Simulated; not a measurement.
# What a change does: single-point calculation on CaHI

System: CaHI (6 atoms in the cell).
Method of run 1: DFT with PBE, PAW plane waves, no spin polarisation.

The structure derives from an entry of the Crystallography Open Database. Text and figures count atoms from 1; the logs count them from 0 in places.

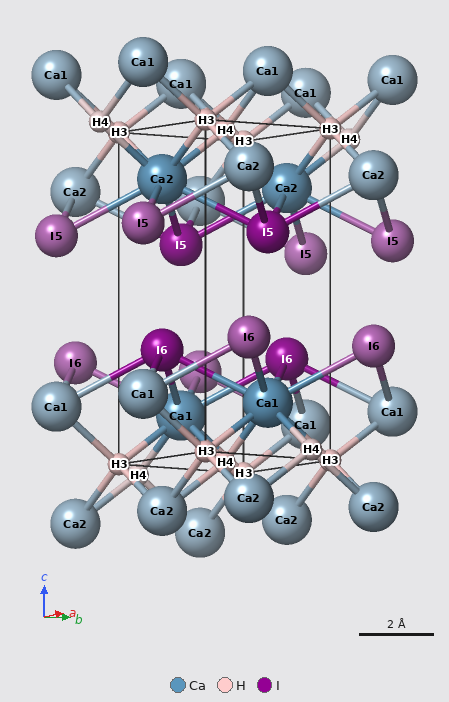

Fig. 1: The input geometry (ball-and-stick view of the cell of the calculation, seen at an oblique angle; neighbours outside the cell are drawn fainter; atoms are numbered from 1 in the order of the input). Near neighbours in the crystal (not all of them lie inside the picture): Ca has 4 H at 2.51 Å and 4 I at 3.27 Å; H has 4 Ca at 2.51 Å; I has 4 Ca at 3.27 Å.

**The input, run 1**
```yaml
crystal:
  lattice:
    - [4.110533, 0.0, 0.0]
    - [0.0, 4.110533, 0.0]
    - [0.0, 0.0, 9.027826]
  atoms:
    - { symbol: Ca, position: [0.0, 0.5, 0.16] }
    - { symbol: Ca, position: [0.5, 0.0, 0.84] }
    - { symbol: H, position: [0.0, 0.0, 0.0] }
    - { symbol: H, position: [0.5, 0.5, 0.0] }
    - { symbol: I, position: [0.0, 0.5, 0.675] }
    - { symbol: I, position: [0.5, 0.0, 0.325] }
  symmetry: { tolerance: 0.0003 }
kpoints:
  mp_grid: { grid: [5, 5, 2], shift: [0, 0, 0] }
magnetization:
  spin_polarized: false
scf:
  occupations: { method: fermi_dirac }
hamiltonian:
  pseudopotentials: { kind: paw }
  xc: pbe
basis:
  ecutwfc: 420
output:
  forces: true
  stress: true
  eigenvalues: true
```

Command:
```bash
dft run input.yaml --threads 1 --pin off --max-ram 2560MiB --backend cpu --events-out ev --progress --plain --runs-dir out
```

Hardware: 1 thread of an x86-64 CPU, shared host.

**Output, shortened to warnings, some set-up lines, iterations and results (run 1)**
```
Basis set: ecut = 420 eV, 2991 PW (Γ), exchange–correlation on 60×60×128 points (8 copies of the dense FFT grid, shifted against one another)
Symmetry: 16 space group operations
k-points: 12 of 50
Initial density: superposition of atomic densities (neutral atoms: chi_scale 0, normalization atom), corrected by the library's trained network
[...]
SCF iter   1: F=—  HF=-18697.732870 eV  |F-HF|=—  |Δ(HF+E_count)|=         —  Δρ=1.05e-3  dr2=1.65e-3  ethr=1.77e-3  ⟨swp⟩=11.3  Hψ=2364  notcnv=0
SCF iter   2: F=—  HF=-18697.733315 eV  |F-HF|=—  |Δ(HF+E_count)|=   4.44e-4  Δρ=6.32e-4  dr2=8.09e-4  ethr=2.96e-6  ⟨swp⟩=2.3  Hψ=869  notcnv=0
SCF iter   3: F=—  HF=-18697.733688 eV  |F-HF|=—  |Δ(HF+E_count)|=   3.73e-4  Δρ=2.40e-4  dr2=7.06e-5  ethr=1.44e-6  ⟨swp⟩=2.0  Hψ=527  notcnv=0
SCF iter   4: F=—  HF=-18697.733806 eV  |F-HF|=—  |Δ(HF+E_count)|=   1.18e-4  Δρ=7.09e-5  dr2=1.71e-5  ethr=1.26e-7  ⟨swp⟩=2.0  Hψ=528  notcnv=0
SCF iter   5: F=—  HF=-18697.733807 eV  |F-HF|=—  |Δ(HF+E_count)|=   6.20e-7  Δρ=2.60e-5  dr2=2.35e-6  ethr=3.05e-8  ⟨swp⟩=2.0  Hψ=496  notcnv=0
SCF iter   6: F=—  HF=-18697.733806 eV  |F-HF|=—  |Δ(HF+E_count)|=   5.14e-7  Δρ=8.40e-6  dr2=2.75e-7  ethr=4.20e-9  ⟨swp⟩=3.0  Hψ=768  notcnv=0
SCF iter   7: F=-18697.733806 eV  HF=-18697.733806 eV  |F-HF|=3.86e-8  |Δ(HF+E_count)|=   5.03e-8  Δρ=2.79e-6  dr2=4.40e-8  ethr=1.79e-10  ⟨swp⟩=7.6  Hψ=1792  notcnv=0
SCF 1 converged in 7 iterations: F = -18697.733806 eV  dr2 = 4.40e-8
SCF converged after 7 iterations
Free energy (F): -18697.733806 eV
Harris-Foulkes:  -18697.733806 eV  (|F-HF|=3.86e-8)
Internal energy: -18697.733806 eV  (E = F + TS)
E sigma→0 (E₀):  -18697.733806 eV
Entropy (-TS):   -0.000000 eV (-0.000 meV/atom)
Fermi energy:    6.479484 eV
--- Per-component energies (eV) ---
  E_band       = -1084.420644
  E_kinetic    = 956.628078
  E_local      = -5635.747854  (includes V_loc(G=0)·N_el)
  E_nonlocal   = -51.678239
  E_hartree    = 2616.940014
  E_xc         = -548.340116
  E_vxc        = -622.467867  (∫ρ·V_xc dr)
  E_paw        = -11350.957701  (= ΣΔE_a)
  E_vpaw       = -965.028859  (= ΣTr[D̂ρ^β])
  E_aug_tail   = -0.002090  (compensation charges beyond the density's cutoff)
  E_ewald      = -4684.575898
  E_smearing   = -0.000000  (= −TS)
  E_closure    = -0.000000  (closes the sum)
  Σ components = -18697.733806   (vs F -18697.733806, Δ=0.00e0)
--- Forces (eV/Å), atoms counted from 1 ---
  atom   1  Ca     0.00000000     0.00000000    -0.89093319
  atom   2  Ca     0.00000000     0.00000000     0.89093319
  atom   3  H      0.00000000     0.00000000     0.00000000
  atom   4  H      0.00000000     0.00000000     0.00000000
  atom   5  I      0.00000000     0.00000000     0.04006953
  atom   6  I      0.00000000     0.00000000    -0.04006953
  max |Σ_I F_I| component: 1.62e-27 eV/Å
--- Stress (GPa, compression-positive) ---
       -1.814326       0.000000       0.000000
        0.000000      -1.814326       0.000000
        0.000000       0.000000      -1.929649
  P = ⅓ Tr σ = -1.8528 GPa (-18.528 kbar)
```

The input of run 2 differs as follows (lines with − go, lines with + come):
```diff
-  occupations: { method: fermi_dirac }
+  occupations: { method: methfessel_paxton, width: 0.001 }
+  convergence: { dr2_threshold: 1.0e-11 }
```

Predict how the results change.

The energy doesn't change within 0.01 meV per atom. The SCF takes 10 iterations against 7.

**Output, shortened to warnings, some set-up lines, iterations and results (run 2)**
```
Basis set: ecut = 420 eV, 2991 PW (Γ), exchange–correlation on 60×60×128 points (8 copies of the dense FFT grid, shifted against one another)
Symmetry: 16 space group operations
k-points: 12 of 50
Initial density: superposition of atomic densities (neutral atoms: chi_scale 0, normalization atom), corrected by the library's trained network
[...]
SCF iter   1: F=—  HF=-18697.732935 eV  |F-HF|=—  |Δ(HF+E_count)|=         —  Δρ=1.05e-3  dr2=1.65e-3  ethr=1.77e-3  ⟨swp⟩=12.3  Hψ=2498  notcnv=0
SCF iter   2: F=—  HF=-18697.733305 eV  |F-HF|=—  |Δ(HF+E_count)|=   3.71e-4  S|Δr|=    0.00e0  Δρ=6.30e-4  dr2=7.84e-4  ethr=2.94e-6  ⟨swp⟩=3.8  Hψ=988  notcnv=0  defer=19
SCF iter   3: F=—  HF=-18697.733706 eV  |F-HF|=—  |Δ(HF+E_count)|=   4.00e-4  S|Δr|=    0.00e0  Δρ=2.27e-4  dr2=6.86e-5  ethr=1.40e-6  ⟨swp⟩=4.1  Hψ=659  notcnv=0  defer=7
SCF iter   4: F=—  HF=-18697.733805 eV  |F-HF|=—  |Δ(HF+E_count)|=   9.97e-5  S|Δr|=    0.00e0  Δρ=7.77e-5  dr2=1.99e-5  ethr=1.23e-7  ⟨swp⟩=3.8  Hψ=634  notcnv=0  defer=7
SCF iter   5: F=—  HF=-18697.733806 eV  |F-HF|=—  |Δ(HF+E_count)|=   1.03e-6  S|Δr|=    0.00e0  Δρ=2.39e-5  dr2=1.92e-6  ethr=3.55e-8  ⟨swp⟩=2.9  Hψ=567  notcnv=0  defer=7
SCF iter   6: F=—  HF=-18697.733806 eV  |F-HF|=—  |Δ(HF+E_count)|=   2.22e-7  S|Δr|=    0.00e0  Δρ=7.42e-6  dr2=1.94e-7  ethr=3.43e-9  ⟨swp⟩=3.0  Hψ=753  notcnv=0  defer=7
SCF iter   7: F=—  HF=-18697.733806 eV  |F-HF|=—  |Δ(HF+E_count)|=   3.14e-8  S|Δr|=    0.00e0  Δρ=2.43e-6  dr2=3.17e-8  ethr=3.47e-10  ⟨swp⟩=2.0  Hψ=573  notcnv=0  defer=7
SCF iter   8: F=—  HF=-18697.733806 eV  |F-HF|=—  |Δ(HF+E_count)|=   5.65e-9  S|Δr|=    0.00e0  Δρ=8.16e-7  dr2=2.12e-9  ethr=5.66e-11  ⟨swp⟩=2.1  Hψ=508  notcnv=0  defer=7
SCF iter   9: F=—  HF=-18697.733806 eV  |F-HF|=—  |Δ(HF+E_count)|=  5.02e-10  S|Δr|=    0.00e0  Δρ=1.36e-7  dr2=8.64e-11  ethr=3.78e-12  ⟨swp⟩=2.0  Hψ=724  notcnv=0  defer=7
SCF iter  10: F=-18697.733806 eV  HF=-18697.733806 eV  |F-HF|=3.64e-12  |Δ(HF+E_count)|=  2.55e-11  S|Δr|=    0.00e0  Δρ=2.79e-8  dr2=1.46e-12  ethr=1.00e-12  ⟨swp⟩=9.6  …
SCF 1 converged in 10 iterations: F = -18697.733806 eV  dr2 = 1.46e-12
SCF converged after 10 iterations
Stability not checked: this state was not tested for a lower state beside it, because cold or Methfessel-Paxton smearing, or corrected tetrahedra, fill the levels in a way that the test cannot read (fill_not_monotonic; see scf.lower_state_search)
Free energy (F): -18697.733806 eV
Harris-Foulkes:  -18697.733806 eV  (|F-HF|=3.64e-12)
Internal energy: -18697.733806 eV  (E = F + TS)
E sigma→0 (E₀):  -18697.733806 eV
Fermi energy:    6.406669 eV
Step filling:    the computed levels leave a gap of 3.3473 eV = 3347.3 smearing widths at the electron count; against every level under it full and every level over it empty, smearing changes F+E_penalty+E_count by +0.00e0 meV and its σ→0 estimate by +0.00e0 meV
--- Per-component energies (eV) ---
  E_band       = -1084.419736
  E_kinetic    = 956.628668
  E_local      = -5635.744583  (includes V_loc(G=0)·N_el)
  E_nonlocal   = -51.678609
  E_hartree    = 2616.936319
  E_xc         = -548.340060
  E_vxc        = -622.467814  (∫ρ·V_xc dr)
  E_paw        = -11350.957553  (= ΣΔE_a)
  E_vpaw       = -965.027959  (= ΣTr[D̂ρ^β])
  E_aug_tail   = -0.002090  (compensation charges beyond the density's cutoff)
  E_ewald      = -4684.575898
  E_smearing   = -0.000000  (= −TS)
  E_closure    = 0.000000  (closes the sum)
  Σ components = -18697.733806   (vs F -18697.733806, Δ=0.00e0)
--- Forces (eV/Å), atoms counted from 1 ---
  atom   1  Ca     0.00000000     0.00000000    -0.89101399
  atom   2  Ca     0.00000000     0.00000000     0.89101399
  atom   3  H      0.00000000    -0.00000000    -0.00000000
  atom   4  H      0.00000000     0.00000000     0.00000000
  atom   5  I      0.00000000     0.00000000     0.03994613
  atom   6  I      0.00000000     0.00000000    -0.03994613
  max |Σ_I F_I| component: 7.89e-31 eV/Å
--- Stress (GPa, compression-positive) ---
       -1.814523       0.000000       0.000000
        0.000000      -1.814523       0.000000
        0.000000       0.000000      -1.929713
  P = ⅓ Tr σ = -1.8529 GPa (-18.529 kbar)
```

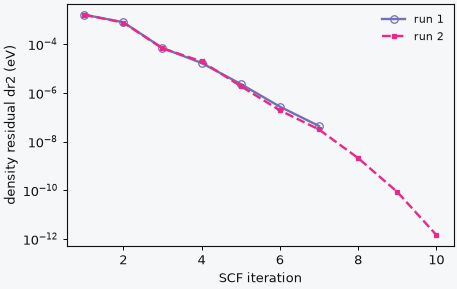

Fig. 2: Convergence of the two runs: density residual dr2 against the SCF iteration. Run 1 takes 7 iterations in all, and run 2 takes 10.

**The two runs side by side**

```tsv
quantity	run 1	run 2
outcome	converged	converged
free energy per atom (eV)	−3116.2890	−3116.2890
pressure (GPa)	−1.85	−1.85
largest force (eV/Å)	0.891	0.891
SCF iterations	7	10
irreducible k-points	12	12
plane waves at Γ	2991	2991
gap on the mesh (eV)	–	3.35
wall time (shared host)	2.4 s	3.1 s
```
